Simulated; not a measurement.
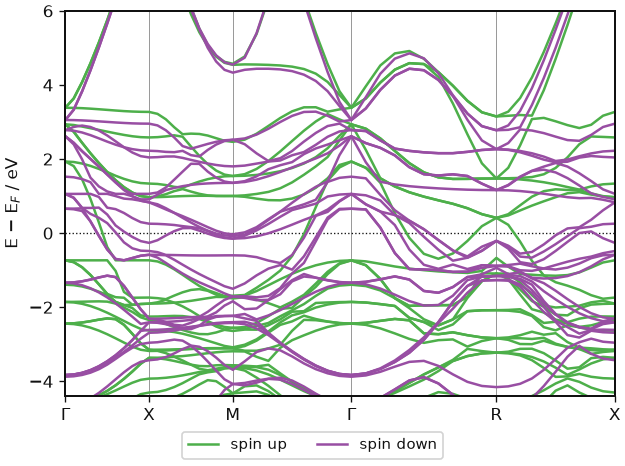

Band structure of TiCo₃, space group Pm-3m (No. 221), 4 atoms in the cell (cubic a = 3.571 Å). Method: r2SCAN, all-electron LAPW, collinear spin, no spin-orbit coupling, 8×8×8 k mesh, Fermi-Dirac smearing of 0.05 eV. Energies are counted from the Fermi level.

A metal: bands cross the Fermi level along this path. At Γ the nearest levels lie 0.73 eV below and 0.66 eV above the Fermi level.

The run ends ferrimagnetic, with 2.89 μB a cell. The magnetic state is the one that this start led to; another may lie lower. The cell is at 3 GPa in this functional. Bands are joined in order of energy, so crossings between the computed points show as kinks or gaps.

Run time: the r2SCAN band structure behind this (4 atoms in its input) took 35 s (wall time) on 4 threads of Arm Neoverse V2, with a peak memory of 0.91 GiB. The host was shared with other jobs. The program was a development build.
